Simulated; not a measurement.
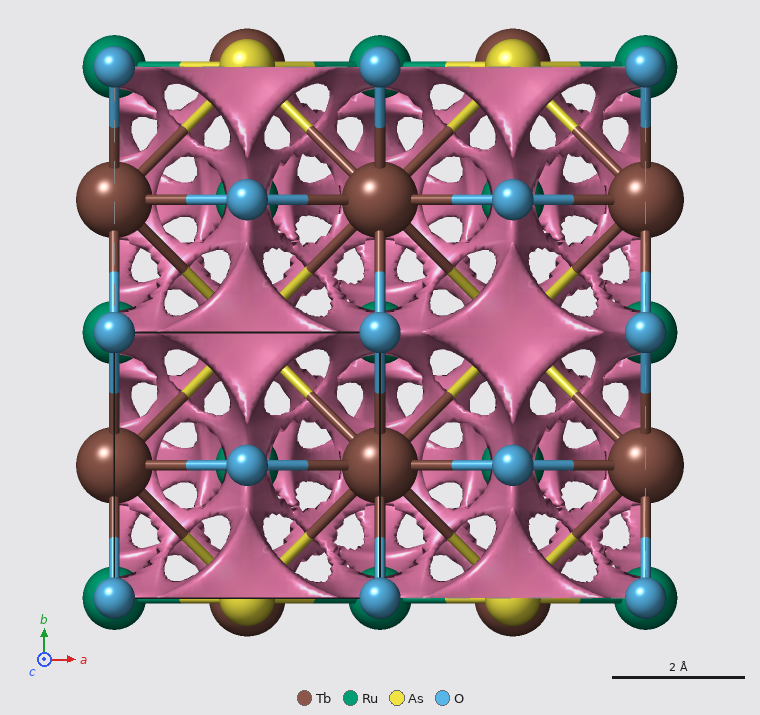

The pink surface encloses the points that the centre of a probe sphere of radius 0.15 Å can occupy in TbAsRuO (P4/nmm, No. 129), computed on a grid of about 0.11 Å (2×2×1 cells shown, view along the c axis; pale faces close the region where the box cuts it).

Hard-sphere model; covalent radii (Cordero): Tb 1.94 Å, Ru 1.46 Å, As 1.19 Å, O 0.66 Å.

Source of the atomic positions: the input geometry of an electronic-structure calculation (not necessarily at equilibrium).

```
Tb Ru As O
1.0
     4.02540    0.00000    0.00000
     0.00000    4.02540    0.00000
     0.00000    0.00000    8.07102
Tb Ru As O
2 2 2 2
Direct
  0.50000 0.00000 0.13338
  0.00000 0.50000 0.86662
  0.00000 0.00000 0.50000
  0.50000 0.50000 0.50000
  0.50000 0.00000 0.66640
  0.00000 0.50000 0.33360
  0.00000 0.00000 0.00000
  0.50000 0.50000 0.00000
```

**Is the space open to the probe made of pockets or channels?**

Where they connect, they form a two-dimensional network in layers parallel to (001).

**What share of the cell can the probe's centre reach?**

About 8.2 % of the volume (11 Å³ of 130.8 Å³).

**Give the largest included and the largest free sphere.**

The largest sphere that fits anywhere has a diameter of 1.17 Å; the largest that can travel through the crystal, about 0.7 Å.

**How does the connectivity change as the probe shrinks?**

Below a radius of about 0.33 Å the space forms a two-dimensional network in layers parallel to (001). These are grid estimates, good to about 0.05 Å.

The calculation behind this (8 atoms in its input) took 24 s on 2 threads (processor not recorded). The program was a development build.
